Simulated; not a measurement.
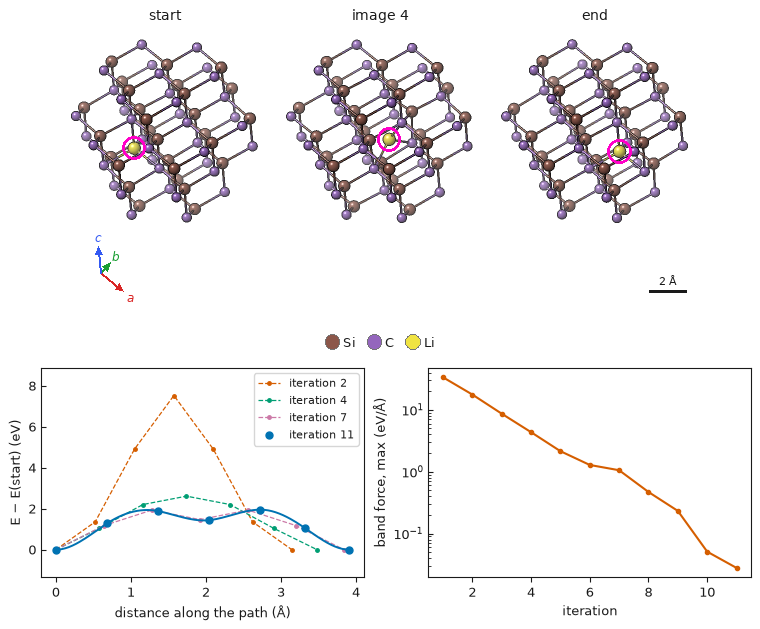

A search for the minimum-energy path of a defect cell of composition LiSi16C16 (33 atoms in the cell) by the nudged elastic band. Images are numbered from 0 (start) to 6 (end). The plot follows the band through its iterations. A ball-and-stick model of the atoms within 5.1 Å of the middle of the path, seen slightly off an axis. The moving atom is ringed, with any periodic copies. Bonds to atoms that aren't drawn are left out.

Computed with DFT PBE, scalar-relativistic, plane waves, PAW. Run with plane-wave cutoff 420 eV; k-point mesh 2 × 2 × 2; Gaussian smearing 0.02 eV; 5 movable images; climbing image.

Judge this run.

The run is converged, with reservations. The band converged in 11 iterations. The largest component of the band force went from 34 to 0.028 eV/Å. The climbing image converged on the top of the path. Its curvatures weren't checked. The first iteration put the highest image at 13.52 eV. The barrier is about 1.96 eV in both directions, with image 4 at the top; the ends have the same energy. The profile has 2 maxima (images 2, 4) with a dip at image 3 (+1.44 eV), so the process runs in steps.

Limits of the set-up: the k-point mesh is coarse for a cell with partly filled bands; the periodic images lie only 7.6 Å apart, so the values are limited by the cell's size.

The run took 2.3 min on 4 threads of Intel(R) Xeon(R) 6975P-C (Granite Rapids) (shared host), peak memory 1.7 GiB.
